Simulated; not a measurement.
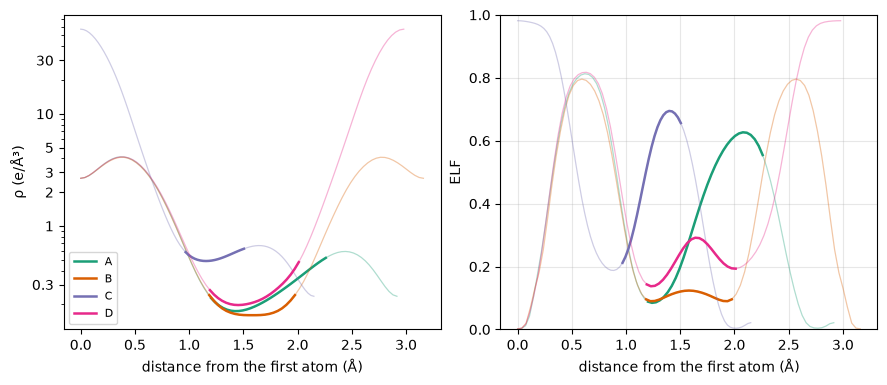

Figure 1: ZrCo3B2. Valence charge density (pseudo) and electron localisation function along straight lines between neighbouring atoms. Thin, pale parts lie inside the atomic spheres.

Space group P6/mmm; computed pressure about −22 GPa in this cell; the program warned that a starting moment wasn't kept; spin-polarised, but the moments vanished.

Theory: DFT PBE, scalar-relativistic, plane waves, PAW.

Core electrons are frozen (PAW), and the valence fields are smoothed inside the atomic spheres.

**Which curve belongs to which contact (Co–B, Zr–B, Zr–Co and Zr–Zr)? The first atom named is at distance zero.**

Curve A: Zr–B (2.92 Å): the density is about 0.17 e/Å³ at the midpoint; the ELF peaks at about 0.65 in the valence shell of B, 0.8 Å from its nucleus, and is about 0.15 at the midpoint. Curve B: Zr–Zr (3.16 Å): ρ at the midpoint is about 0.16 e/Å³; the ELF is about 0.10 at the midpoint (no localised pair shows between them). Curve C: Co–B (2.15 Å): the density is about 0.5 e/Å³ at the midpoint; the ELF peaks at about 0.70 in the valence shell of B, 0.8 Å from its nucleus, and is about 0.30 at the midpoint. Curve D: Zr–Co (2.98 Å): ρ at the midpoint is about 0.2 e/Å³; the ELF is about 0.25 at the midpoint: no localised pair shows between them.

The PBE single point behind this (6 atoms in its input) needed 2.8 min of wall time on one thread of Arm Neoverse V1, with a peak memory of 0.81 GiB. Command: `dft run input.yaml --threads 1 --pin off --max-ram 2560MiB --backend cpu --events-out ev --progress --plain --runs-dir out`. The host was shared with other jobs. The program was a development build.
